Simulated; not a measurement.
Single-point calculation, with input and output: SiO$_{2}$

SiO$_{2}$ (P4₃2₁2, 12 atoms in the cell), computed with DFT LDA, scalar-relativistic, plane waves, PAW, no spin polarisation.

The structure derives from a Materials Project entry. It belongs to a series of runs on one base structure; here: band edges sought over the zone. Figures and captions count atoms from 1; the log counts them from 0 in places.

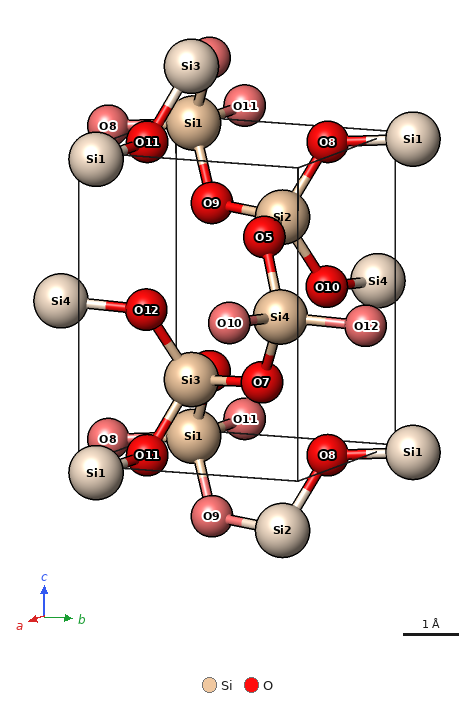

**Figure 1.** The structure (ball-and-stick view of the cell of the calculation, seen slightly off an axis; neighbours outside the cell are drawn fainter; atoms are numbered from 1 in the order of the input). An atom can appear more than once, as a periodic image.

Summary

| quantity | value |
| --- | --- |
| outcome | converged |
| space group (tolerance 0.01 Å) | P4₃2₁2 (96) |
| electrons treated | 64 |
| free energy | −6888.7769 eV |
| Fermi energy | 9.203 eV |
| gap on the k-point mesh | 5.99 eV |
| gap on the band path | 5.99 eV |
| pressure | 19.98 GPa |
| largest force (length of the vector) | under 0.001 eV/Å |
| hardware | 2 threads of Arm Neoverse V1, 24 GiB of memory available, shared host |
| wall time | 28 s (CPU time 55 s) |
| peak memory | 0.38 GiB |

The cell is under a pressure of 20.0 GPa at this level, so it is not at its volume of zero pressure.

Input file
```yaml
crystal:
  lattice:
    - [4.3831531365, 0.0, 0.0]
    - [0.0, 4.3831531365, 0.0]
    - [0.0, 0.0, 5.8003184374]
  atoms:
    - { symbol: Si, position: [0.1437518688, 0.1437518688, 0.0] }
    - { symbol: Si, position: [0.3562481312, 0.6437518688, 0.75] }
    - { symbol: Si, position: [0.6437518688, 0.3562481312, 0.25] }
    - { symbol: Si, position: [0.8562481312, 0.8562481312, 0.5] }
    - { symbol: O, position: [0.7113088262, 0.7188025911, 0.7316443109] }
    - { symbol: O, position: [0.2886911738, 0.2811974089, 0.2316443109] }
    - { symbol: O, position: [0.7188025911, 0.7113088262, 0.2683556891] }
    - { symbol: O, position: [0.2188025911, 0.7886911738, 0.9816443109] }
    - { symbol: O, position: [0.2811974089, 0.2886911738, 0.7683556891] }
    - { symbol: O, position: [0.2113088262, 0.7811974089, 0.5183556891] }
    - { symbol: O, position: [0.7886911738, 0.2188025911, 0.0183556891] }
    - { symbol: O, position: [0.7811974089, 0.2113088262, 0.4816443109] }
basis:
  ecutwfc: 420
kpoints:
  mp_grid: { grid: [6, 6, 4] }
  band_path: { path: [VBM, CBM], npoints: 2 }
hamiltonian:
  xc: lda
scf:
  occupations: { method: gaussian, width: 0.02 }
output:
  forces: true
  stress: true
  eigenvalues: true
checkpoint:
  read: start.run
  write: ck
  compress: false
  write_wavefunctions: false
  write_every: 100000
```

Launch command:
```bash
dft run input.yaml --threads 2 --pin off --max-ram 5120MiB --backend cpu --events-out ev --progress --plain --runs-dir out
```

Log
```
Engine: dft, aarch64-unknown-linux-gnu
Pseudopotentials: kind: paw
Pseudopotential: Si, paw, valence charge 4, recommended cutoff 420 eV (normal), Si.paw
Pseudopotential: O, paw, valence charge 6, recommended cutoff 420 eV (normal), O.paw
Functional definition: SPW92
  exchange = slater_x
  correlation = pw_c
Crystal: 12 atoms, lattice volume = 111.436 Å³
Basis set: ecut = 420 eV, 2179 PW (Γ)
Bands: 44, of which v1, the nominal top of the filled ones, is band 32 counted from 1 (31 counted from 0)
Symmetry: 8 space group operations
Space group: P43212 (ITA 96), of the structure as read, at distance tolerance 4.8e-5 Å
k-points: 30 of 144 (time reversal used)
Non-local potential: Si, projectors of the file, l = 0: 2, l = 1: 2, l = 2: 2
Non-local potential: O, projectors of the file, l = 0: 2, l = 1: 2, l = 2: 1
PAW form: soft (Blöchl's): semilocal exchange-correlation on the pseudo side does not see the compensation charge
PAW frozen core: Si, regenerated for the run's functional, and the local potential with it (the file was generated under x = pbe(κ = 0.804, μ = 0.2195149727645171), c = pbe(β = 0.06672455060314922))
PAW frozen core: O, regenerated for the run's functional, and the local potential with it (the file was generated under x = pbe(κ = 0.804, μ = 0.2195149727645171), c = pbe(β = 0.06672455060314922))
PAW one-centre angular grid: Si, 110 points (default); XC on 64 Gauss nodes
PAW one-centre angular grid: O, 110 points (default); XC on 64 Gauss nodes
Initial density: read from a saved state, or passed on in memory by an earlier SCF of this step, an earlier step, the calling program or the single point that the run made first
Initial wavefunctions: pseudopotential atomic-orbital guess
Functional: x = slater, c = lda
iter 1 solved again at ethr=2.59e-7 eV; its pass at ethr=3.10e-3 eV (dr2=1.66e-4 eV) is discarded
SCF iter   1: F=—  HF=-6888.776885 eV  |F-HF|=—  |Δ(HF+E_count)|=         —  Δρ=1.69e-6  dr2=1.94e-9  ethr=2.59e-7  ⟨swp⟩=3.4  Hψ=10312  notcnv=0
eigensolver tolerance schedule: the retry pair's looser diagonalisation over-reported the residual by 85587.64 of it (diagonalisation noise at an unbounded share of the residual, at the tolerance the schedule requests for it); recorded, not acted on — ethr = c·dr2/N_el stays at c = 1.0e-1
preconditioner: auto → Resta (q_TF=auto, 2.487 Å⁻¹)  ε∞=3.6  [insulator: Δε(μ)=5.991 eV  Ē_g=17.474 eV  σ=0.020 eV  W_gap=1.00  n_scr=28 (ndim 8)  ℏωp=28.1 eV  f_vac=0.000  D(μ)=0.00/eV (n_scr^D=0)  ε∞_Penn≈3.6]
SCF iter   2: F=—  HF=-6888.776888 eV  |F-HF|=—  |Δ(HF+E_count)|=   2.53e-6  Δρ=1.29e-6  dr2=1.19e-9  ethr=3.03e-12  ⟨swp⟩=8.2  Hψ=5512  notcnv=0
SCF iter   3: F=-6888.776888 eV  HF=-6888.776888 eV  |F-HF|=2.12e-10  |Δ(HF+E_count)|=  3.07e-10  Δρ=6.03e-7  dr2=2.70e-10  ethr=1.85e-12  ⟨swp⟩=1.0  Hψ=3488  notcnv=0
SCF 1 converged in 3 iterations: F = -6888.776888 eV  dr2 = 2.70e-10
  greatest PAW one-centre occupation: 0.864 electrons in one spin orbital (limit 2), on the O atom at site 6 (counted from 0), in its partial waves of l = 0
NSCF: frozen V_eff on 40 k-points
NSCF: frozen V_eff on 40 k-points
NSCF: frozen V_eff on 6 k-points
NSCF: frozen V_eff on 5 k-points
NSCF: frozen V_eff on 5 k-points
NSCF: frozen V_eff on 5 k-points
NSCF: frozen V_eff on 5 k-points
NSCF: frozen V_eff on 5 k-points
NSCF: frozen V_eff on 3 k-points
SCF converged after 3 iterations
Free energy (F): -6888.776888 eV
Harris-Foulkes:  -6888.776888 eV  (|F-HF|=2.12e-10)
Internal energy: -6888.776888 eV  (E = F + TS)
E sigma→0 (E₀):  -6888.776888 eV
Fermi energy:    9.202538 eV
--- Per-component energies (eV) ---
  E_band       = -73.074060
  E_kinetic    = 1623.222706
  E_local      = -3003.520740  (includes V_loc(G=0)·N_el)
  E_nonlocal   = 507.194647
  E_hartree    = 1035.457291
  E_xc         = -812.603431
  E_vxc        = -951.881288  (∫ρ·V_xc dr)
  E_paw        = -3133.188728  (= ΣΔE_a)
  E_vpaw       = -319.023859  (= ΣTr[D̂ρ^β])
  E_aug_tail   = 0.020865  (compensation charges beyond the density's cutoff)
  E_ewald      = -3106.472193
  E_core_change = 1.112695  (= ΣΔE_core)
  E_smearing   = -0.000000  (= −TS)
  E_closure    = 0.000000  (closes the sum)
  Σ components = -6888.776888   (vs F -6888.776888, Δ=0.00e0)
--- Forces (eV/Å), atoms counted from 1 ---
  atom   1  Si    -0.00033929    -0.00033929     0.00000000
  atom   2  Si     0.00033929    -0.00033929     0.00000000
  atom   3  Si    -0.00033929     0.00033929    -0.00000000
  atom   4  Si     0.00033929     0.00033929    -0.00000000
  atom   5  O      0.00000131     0.00009038     0.00023607
  atom   6  O     -0.00000131    -0.00009038     0.00023607
  atom   7  O      0.00009038     0.00000131    -0.00023607
  atom   8  O      0.00009038    -0.00000131     0.00023607
  atom   9  O     -0.00009038    -0.00000131    -0.00023607
  atom  10  O      0.00000131    -0.00009038    -0.00023607
  atom  11  O     -0.00000131     0.00009038    -0.00023607
  atom  12  O     -0.00009038     0.00000131     0.00023607
  max |Σ_I F_I| component: 2.60e-18 eV/Å
--- Stress (GPa, compression-positive) ---
       19.989805       0.000000       0.000000
        0.000000      19.989805       0.000000
        0.000000       0.000000      19.974894
  P = ⅓ Tr σ = 19.9848 GPa (199.848 kbar)
--- Band table (eV; the first three rows and the last of 30) ---
  k-point 0: bands = ["-14.3571", "-12.7776", "-12.7776", "-11.4628", "-11.4628", "-11.4519", "-11.2942", "-11.0062", "-3.1643", "-0.9795", "-0.9795", "-0.7061", "0.0381", "0.0381", "0.8885", "0.9099", "1.7298", "2.0790", "2.0790", "2.9303", "3.5807", "3.9782", "3.9782", "4.2064", "4.3070", "4.4160", "4.6786", "4.6786", "5.1252", "5.1426", "5.1426", "6.2071", "12.1980", "14.2819", "14.6949", "14.6949", "15.5882", "16.1509", "16.1509", "18.3955", "18.5475", "18.5475", "18.5639", "18.9359"]
  k-point 1: bands = ["-14.2306", "-13.3520", "-12.2629", "-11.5644", "-11.5025", "-11.3395", "-11.3122", "-11.0339", "-2.9680", "-1.7103", "-0.6427", "-0.5361", "-0.1273", "0.4903", "0.5507", "0.9828", "2.0535", "2.1803", "2.2590", "2.7689", "3.5715", "3.6880", "3.8707", "4.3284", "4.4054", "4.4678", "4.6107", "4.6927", "4.8061", "5.0052", "5.1440", "6.0213", "12.6658", "14.0353", "14.3631", "15.6284", "15.7874", "16.0284", "16.6504", "18.2145", "18.2792", "18.4138", "18.6919", "18.8741"]
  k-point 2: bands = ["-13.8731", "-13.8731", "-11.8543", "-11.8543", "-11.4372", "-11.4372", "-11.1384", "-11.1384", "-2.4373", "-2.4373", "-0.5109", "-0.5109", "0.0827", "0.0827", "0.9120", "0.9120", "2.3302", "2.3302", "2.5922", "2.5922", "3.6449", "3.6449", "3.8207", "3.8207", "4.1080", "4.1080", "4.8328", "4.8328", "4.8976", "4.8976", "5.4971", "5.4971", "13.4694", "13.4694", "14.8188", "14.8188", "16.7053", "16.7053", "17.2090", "17.2090", "18.5456", "18.5456", "18.8354", "18.8354"]
  k-point 29: bands = ["-12.6521", "-12.6521", "-12.6521", "-12.6521", "-11.7100", "-11.7100", "-11.7100", "-11.7100", "-1.3741", "-1.3741", "-1.3741", "-1.3741", "1.0497", "1.0497", "1.0497", "1.0497", "2.0514", "2.0514", "2.0514", "2.0514", "3.4420", "3.4420", "3.4420", "3.4420", "4.5590", "4.5590", "4.5590", "4.5590", "5.5782", "5.5782", "5.5782", "5.5782", "14.6850", "14.6850", "14.6850", "14.6850", "16.1041", "16.1041", "16.1041", "16.1041", "17.9552", "17.9552", "17.9552", "17.9552"]
```

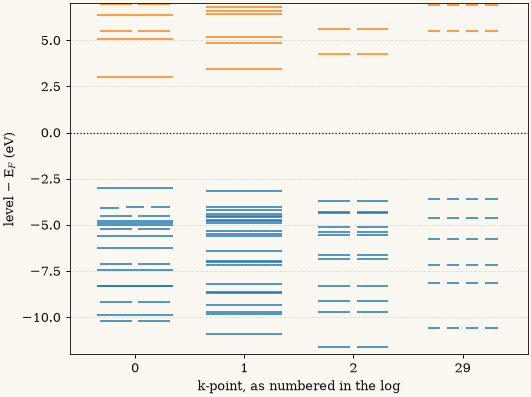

**Figure 2.** Kohn–Sham levels near the Fermi level (dotted) at the few k-points that the log prints; levels within 0.02 eV of each other stand side by side. Among these points the highest filled and lowest empty levels are 5.99 eV apart, which is the gap on the mesh.
